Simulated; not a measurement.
**Run report: Al, geometry relaxation (part 3 of 3)**

Al (slab, 36 atoms in the cell); DFT PBE+D3(BJ), scalar-relativistic, plane waves, PAW, no spin polarisation; cutoff 420 eV, 3×3×1 k-mesh, Gaussian smearing of 0.1 eV. The structure derives from an entry of the Crystallography Open Database. The input holds or restrains some coordinates. It belongs to a series of runs on one base structure; here: clean slab, lower planes held.

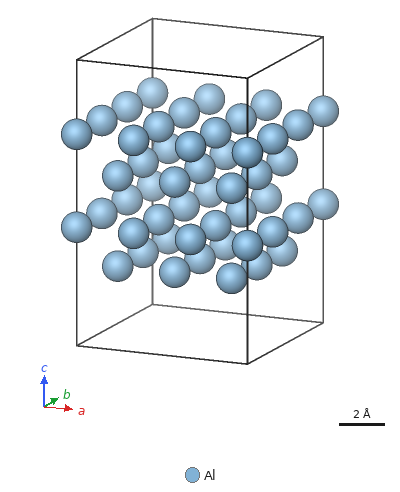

Fig. 1: The geometry at step 3 of the log (spheres-only view of the cell of the calculation, with the vacuum cut short, seen slightly off an axis).

## Output, continued
```
  k-point 2: bands = ["-9.8313", "-9.1462", "-9.1462", "-8.6623", "-8.4644", "-7.9822", "-7.9822", "-7.3054", "-6.4542", "-6.4393", "-6.4393", "-5.7807", "-5.7807", "-5.7725", "-5.7725", "-5.2967", "-5.2967", "-5.1105", "-4.6355", "-4.6355", "-4.4405", "-4.4405", "-3.8137", "-3.7907", "-3.7907", "-3.3132", "-3.3132", "-3.1819", "-3.1442", "-3.1442", "-3.1208", "-3.1208", "-2.6721", "-2.6721", "-2.4793", "-2.4634", "-2.4634", "-2.0753", "-1.8032", "-1.4761", "-1.1926", "-1.1926", "-0.8357", "-0.8357", "-0.7438", "-0.5528", "-0.5528", "-0.4683", "-0.4683", "-0.3490", "-0.1952", "0.0548", "0.1689", "0.1689", "0.6813", "0.6813", "0.7207", "0.7921", "1.0789", "1.1977", "1.1977", "1.3710", "1.7732", "1.7732", "1.7767", "1.7899", "1.8272", "1.8272", "2.0512", "2.0512", "2.1257", "2.2100", "2.4471", "2.4471", "2.5128", "2.6590", "2.6590", "3.0608", "3.2310", "3.2498", "3.4164", "3.6790", "3.6790", "3.7534", "3.8887", "3.9312", "3.9312", "4.0880", "4.1262", "4.1262"]
--- Relaxed structure (5 steps of the walk, 5 accepted, 0 SCFs on fresh bases) ---
  F+E_penalty+E_count = -19350.63902472 eV   max|allowed force component| = 6.567e-3 eV/Å
  atoms:
    - { symbol: Al, position: [0.16666666666666666, 0.16666666666666666, 0.3640651581] }
    - { symbol: Al, position: [0.16666666666666666, 0.5, 0.3640651581] }
    - { symbol: Al, position: [0.16666666666666666, 0.8333333333333333, 0.3640651581] }
    - { symbol: Al, position: [0.5, 0.16666666666666666, 0.3640651581] }
    - { symbol: Al, position: [0.5, 0.5, 0.3640651581] }
    - { symbol: Al, position: [0.5, 0.8333333333333333, 0.3640651581] }
    - { symbol: Al, position: [0.8333333333333333, 0.16666666666666666, 0.3640651581] }
    - { symbol: Al, position: [0.8333333333333333, 0.5, 0.3640651581] }
    - { symbol: Al, position: [0.8333333333333333, 0.8333333333333333, 0.3640651581] }
    - { symbol: Al, position: [0.3333333333333333, 0.3333333333333333, 0.45468838599999994] }
    - { symbol: Al, position: [0.3333333333333333, 0.6666666666666666, 0.45468838599999994] }
    - { symbol: Al, position: [0.3333333333333333, 0.0, 0.45468838599999994] }
    - { symbol: Al, position: [0.6666666666666666, 0.3333333333333333, 0.45468838599999994] }
    - { symbol: Al, position: [0.6666666666666666, 0.6666666666666666, 0.45468838599999994] }
    - { symbol: Al, position: [0.6666666666666666, 0.0, 0.45468838599999994] }
    - { symbol: Al, position: [0.0, 0.3333333333333333, 0.45468838599999994] }
    - { symbol: Al, position: [0.0, 0.6666666666666666, 0.45468838599999994] }
    - { symbol: Al, position: [0.0, 0.0, 0.45468838599999994] }
    - { symbol: Al, position: [0.5, 0.5, 0.5554399987925701] }
    - { symbol: Al, position: [0.5, 0.8333333333333333, 0.5554399987925701] }
    - { symbol: Al, position: [0.5, 0.16666666666666666, 0.5554399987925701] }
    - { symbol: Al, position: [0.8333333333333333, 0.5, 0.5554399987925701] }
    - { symbol: Al, position: [0.8333333333333333, 0.8333333333333333, 0.5554399987925701] }
    - { symbol: Al, position: [0.8333333333333333, 0.16666666666666666, 0.5554399987925701] }
    - { symbol: Al, position: [0.16666666666666666, 0.5, 0.5554399987925701] }
    - { symbol: Al, position: [0.16666666666666666, 0.8333333333333333, 0.5554399987925701] }
    - { symbol: Al, position: [0.16666666666666666, 0.16666666666666666, 0.5554399987925701] }
    - { symbol: Al, position: [0.6666666666666666, 0.6666666666666666, 0.6510364329253033] }
    - { symbol: Al, position: [0.6666666666666666, 2.0737798025418254e-34, 0.6510364329253033] }
    - { symbol: Al, position: [0.6666666666666666, 0.3333333333333333, 0.6510364329253033] }
    - { symbol: Al, position: [-1.5909532072935375e-33, 0.6666666666666666, 0.6510364329253033] }
    - { symbol: Al, position: [-1.1717647403369916e-33, -4.410343915940096e-34, 0.6510364329253033] }
    - { symbol: Al, position: [-7.937352618278406e-34, 0.3333333333333333, 0.6510364329253033] }
    - { symbol: Al, position: [0.3333333333333333, 0.6666666666666666, 0.6510364329253033] }
    - { symbol: Al, position: [0.3333333333333333, -4.31852771094206e-34, 0.6510364329253033] }
    - { symbol: Al, position: [0.3333333333333333, 0.3333333333333333, 0.6510364329253033] }
```

## Trajectory as extended XYZ (Å, eV, eV/Å), 3 of the 5 frames kept, from step=1 to step=5
```
36
Lattice="8.4486 0.0000 0.0000 0.0000 8.4486 0.0000 0.0000 0.0000 21.9741" Properties=species:S:1:pos:R:3:forces:R:3 step=1 energy=-19350.08200
Al    1.4081    1.4081    8.0000    0.0000   0.0000  -0.1834
Al    1.4081    4.2243    8.0000    0.0000   0.0000  -0.1834
Al    1.4081    7.0405    8.0000    0.0000   0.0000  -0.1834
Al    4.2243    1.4081    8.0000    0.0000   0.0000  -0.1834
Al    4.2243    4.2243    8.0000    0.0000   0.0000  -0.1834
Al    4.2243    7.0405    8.0000    0.0000   0.0000  -0.1834
Al    7.0405    1.4081    8.0000    0.0000   0.0000  -0.1834
Al    7.0405    4.2243    8.0000    0.0000   0.0000  -0.1834
Al    7.0405    7.0405    8.0000    0.0000   0.0000  -0.1834
Al    2.8162    2.8162    9.9914    0.0000   0.0000  -0.0607
Al    2.8162    5.6324    9.9914    0.0000   0.0000  -0.0607
Al    2.8162    0.0000    9.9914    0.0000   0.0000  -0.0607
Al    5.6324    2.8162    9.9914    0.0000   0.0000  -0.0607
Al    5.6324    5.6324    9.9914    0.0000   0.0000  -0.0607
Al    5.6324    0.0000    9.9914    0.0000   0.0000  -0.0607
Al    0.0000    2.8162    9.9914    0.0000   0.0000  -0.0607
Al    0.0000    5.6324    9.9914    0.0000   0.0000  -0.0607
Al    0.0000    0.0000    9.9914    0.0000   0.0000  -0.0607
Al    4.2243    4.2243   11.9827    0.0000   0.0000   0.0607
Al    4.2243    7.0405   11.9827    0.0000   0.0000   0.0607
Al    4.2243    1.4081   11.9827    0.0000   0.0000   0.0607
Al    7.0405    4.2243   11.9827    0.0000   0.0000   0.0607
Al    7.0405    7.0405   11.9827    0.0000   0.0000   0.0607
Al    7.0405    1.4081   11.9827    0.0000   0.0000   0.0607
Al    1.4081    4.2243   11.9827    0.0000   0.0000   0.0607
Al    1.4081    7.0405   11.9827    0.0000   0.0000   0.0607
Al    1.4081    1.4081   11.9827    0.0000   0.0000   0.0607
Al    5.6324    5.6324   13.9741    0.0000   0.0000   0.1834
Al    5.6324    0.0000   13.9741    0.0000   0.0000   0.1834
Al    5.6324    2.8162   13.9741    0.0000   0.0000   0.1834
Al    0.0000    5.6324   13.9741    0.0000   0.0000   0.1834
Al    0.0000    0.0000   13.9741    0.0000   0.0000   0.1834
Al    0.0000    2.8162   13.9741    0.0000   0.0000   0.1834
Al    2.8162    5.6324   13.9741    0.0000   0.0000   0.1834
Al    2.8162    0.0000   13.9741    0.0000   0.0000   0.1834
Al    2.8162    2.8162   13.9741    0.0000   0.0000   0.1834
36
Lattice="8.4486 0.0000 0.0000 0.0000 8.4486 0.0000 0.0000 0.0000 21.9741" Properties=species:S:1:pos:R:3:forces:R:3 step=3 energy=-19350.63527
Al    1.4081    1.4081    8.0000    0.0000   0.0000  -0.4378
Al    1.4081    4.2243    8.0000    0.0000   0.0000  -0.4378
Al    1.4081    7.0405    8.0000    0.0000   0.0000  -0.4378
Al    4.2243    1.4081    8.0000    0.0000   0.0000  -0.4378
Al    4.2243    4.2243    8.0000    0.0000   0.0000  -0.4378
Al    4.2243    7.0405    8.0000    0.0000   0.0000  -0.4378
Al    7.0405    1.4081    8.0000    0.0000   0.0000  -0.4378
Al    7.0405    4.2243    8.0000    0.0000   0.0000  -0.4378
Al    7.0405    7.0405    8.0000    0.0000   0.0000  -0.4378
Al    2.8162    2.8162    9.9914    0.0000   0.0000   0.4509
Al    2.8162    5.6324    9.9914    0.0000   0.0000   0.4509
Al    2.8162    0.0000    9.9914    0.0000   0.0000   0.4509
Al    5.6324    2.8162    9.9914    0.0000   0.0000   0.4509
Al    5.6324    5.6324    9.9914    0.0000   0.0000   0.4509
Al    5.6324    0.0000    9.9914    0.0000   0.0000   0.4509
Al    0.0000    2.8162    9.9914    0.0000   0.0000   0.4509
Al    0.0000    5.6324    9.9914    0.0000   0.0000   0.4509
Al    0.0000    0.0000    9.9914    0.0000   0.0000   0.4509
Al    4.2243    4.2243   12.2049    0.0000   0.0000   0.0437
Al    4.2243    7.0405   12.2049    0.0000   0.0000   0.0437
Al    4.2243    1.4081   12.2049    0.0000   0.0000   0.0437
Al    7.0405    4.2243   12.2049    0.0000   0.0000   0.0437
Al    7.0405    7.0405   12.2049    0.0000   0.0000   0.0437
Al    7.0405    1.4081   12.2049    0.0000   0.0000   0.0437
Al    1.4081    4.2243   12.2049    0.0000   0.0000   0.0437
Al    1.4081    7.0405   12.2049    0.0000   0.0000   0.0437
Al    1.4081    1.4081   12.2049    0.0000   0.0000   0.0437
Al    5.6324    5.6324   14.3208    0.0000   0.0000  -0.0569
Al    5.6324    0.0000   14.3208    0.0000   0.0000  -0.0569
Al    5.6324    2.8162   14.3208    0.0000   0.0000  -0.0569
Al    0.0000    5.6324   14.3208    0.0000   0.0000  -0.0569
Al    0.0000    0.0000   14.3208    0.0000   0.0000  -0.0569
Al    0.0000    2.8162   14.3208    0.0000   0.0000  -0.0569
Al    2.8162    5.6324   14.3208    0.0000   0.0000  -0.0569
Al    2.8162    0.0000   14.3208    0.0000   0.0000  -0.0569
Al    2.8162    2.8162   14.3208    0.0000   0.0000  -0.0569
36
Lattice="8.4486 0.0000 0.0000 0.0000 8.4486 0.0000 0.0000 0.0000 21.9741" Properties=species:S:1:pos:R:3:forces:R:3 step=5 energy=-19350.63903
Al    1.4081    1.4081    8.0000    0.0000   0.0000  -0.4427
Al    1.4081    4.2243    8.0000    0.0000   0.0000  -0.4427
Al    1.4081    7.0405    8.0000    0.0000   0.0000  -0.4427
Al    4.2243    1.4081    8.0000    0.0000   0.0000  -0.4427
Al    4.2243    4.2243    8.0000    0.0000   0.0000  -0.4427
Al    4.2243    7.0405    8.0000    0.0000   0.0000  -0.4427
Al    7.0405    1.4081    8.0000    0.0000   0.0000  -0.4427
Al    7.0405    4.2243    8.0000    0.0000   0.0000  -0.4427
Al    7.0405    7.0405    8.0000    0.0000   0.0000  -0.4427
Al    2.8162    2.8162    9.9914    0.0000   0.0000   0.4473
Al    2.8162    5.6324    9.9914    0.0000   0.0000   0.4473
Al    2.8162    0.0000    9.9914    0.0000   0.0000   0.4473
Al    5.6324    2.8162    9.9914    0.0000   0.0000   0.4473
Al    5.6324    5.6324    9.9914    0.0000   0.0000   0.4473
Al    5.6324    0.0000    9.9914    0.0000   0.0000   0.4473
Al    0.0000    2.8162    9.9914    0.0000   0.0000   0.4473
Al    0.0000    5.6324    9.9914    0.0000   0.0000   0.4473
Al    0.0000    0.0000    9.9914    0.0000   0.0000   0.4473
Al    4.2243    4.2243   12.2053    0.0000   0.0000  -0.0066
Al    4.2243    7.0405   12.2053    0.0000   0.0000  -0.0066
Al    4.2243    1.4081   12.2053    0.0000   0.0000  -0.0066
Al    7.0405    4.2243   12.2053    0.0000   0.0000  -0.0066
Al    7.0405    7.0405   12.2053    0.0000   0.0000  -0.0066
Al    7.0405    1.4081   12.2053    0.0000   0.0000  -0.0066
Al    1.4081    4.2243   12.2053    0.0000   0.0000  -0.0066
Al    1.4081    7.0405   12.2053    0.0000   0.0000  -0.0066
Al    1.4081    1.4081   12.2053    0.0000   0.0000  -0.0066
Al    5.6324    5.6324   14.3059    0.0000   0.0000   0.0020
Al    5.6324    0.0000   14.3059    0.0000   0.0000   0.0020
Al    5.6324    2.8162   14.3059    0.0000   0.0000   0.0020
Al    0.0000    5.6324   14.3059    0.0000   0.0000   0.0020
Al    0.0000    0.0000   14.3059    0.0000   0.0000   0.0020
Al    0.0000    2.8162   14.3059    0.0000   0.0000   0.0020
Al    2.8162    5.6324   14.3059    0.0000   0.0000   0.0020
Al    2.8162    0.0000   14.3059    0.0000   0.0000   0.0020
Al    2.8162    2.8162   14.3059    0.0000   0.0000   0.0020
```

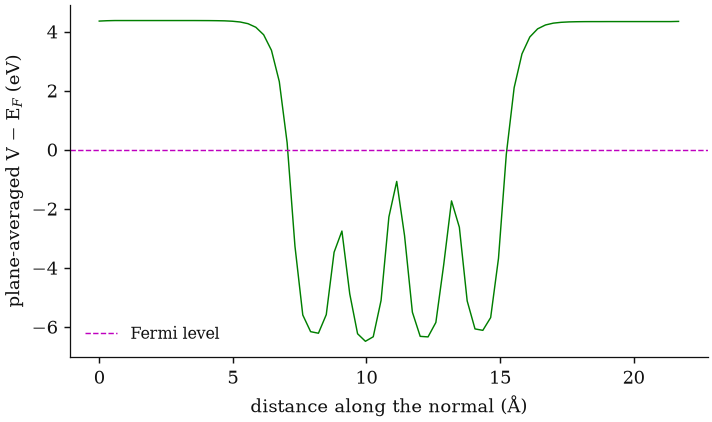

Fig. 2: Plane average of the electrostatic potential energy of an electron across the cell, from the Fermi level. The vacuum level lies 4.34 eV above the Fermi level on the upper side and 4.37 eV on the lower.

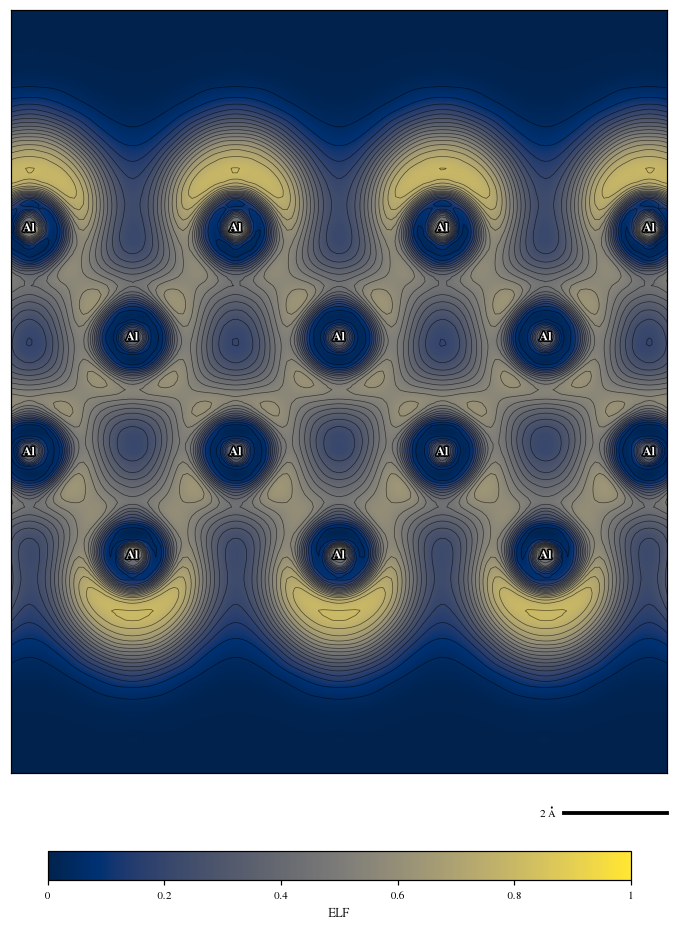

Fig. 3: Electron localisation function on the (110) plane of the calculation cell, a cut from vacuum to vacuum. Al–Al (2.82 Å): the ELF peaks at about 0.65 between the atoms. Al–Al (2.89 Å): the ELF is about 0.55 at the midpoint (metallic bonding. Al–Al (2.98 Å): the ELF is about 0.55 at the midpoint, which marks metallic bonding. In a PAW calculation such maps are meaningful between the atoms, not at the nuclei.

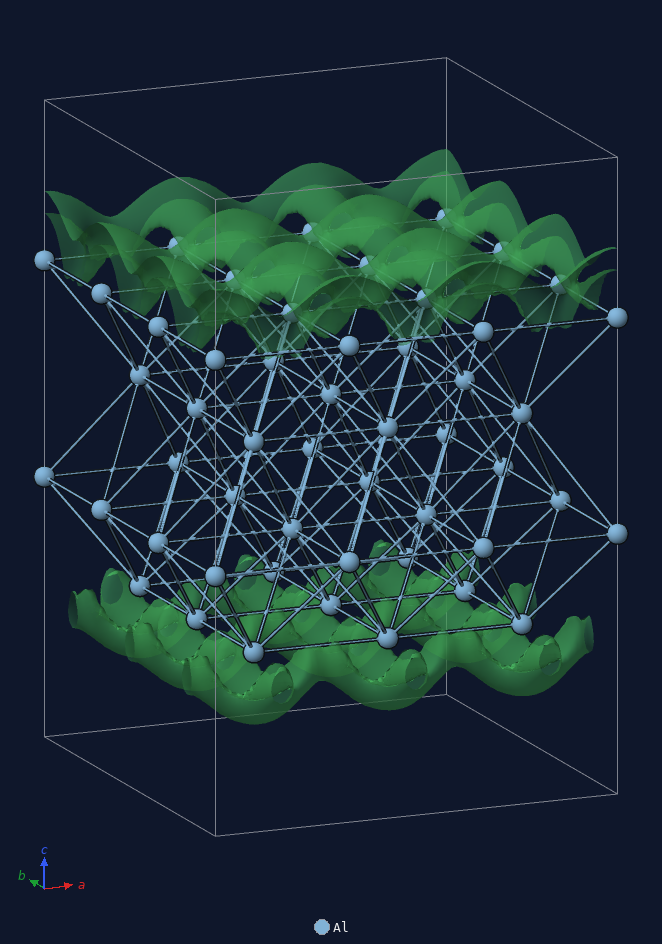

Fig. 4: Isosurface of the electron localisation function at 0.75 (green), seen slightly off an axis. Core shells and regions of very low density are left out. Sticks mark near contacts. Values along some short contacts: Al–Al (2.82 Å): the ELF peaks at about 0.65 between the atoms. Al–Al (2.89 Å): the ELF is about 0.55 at the midpoint, which marks metallic bonding.

A run of the PBE+D3(BJ) relaxation behind this (36 atoms in its input) needed 46 s on 4 threads of Intel Xeon Platinum 8488C (Sapphire Rapids), with a peak memory of 2.2 GiB. Command: `dft run input.yaml --threads 4 --pin off --max-ram 12288MiB --backend cpu --events-out ev --progress --plain --runs-dir out`. The host was shared, and the program was a development build.
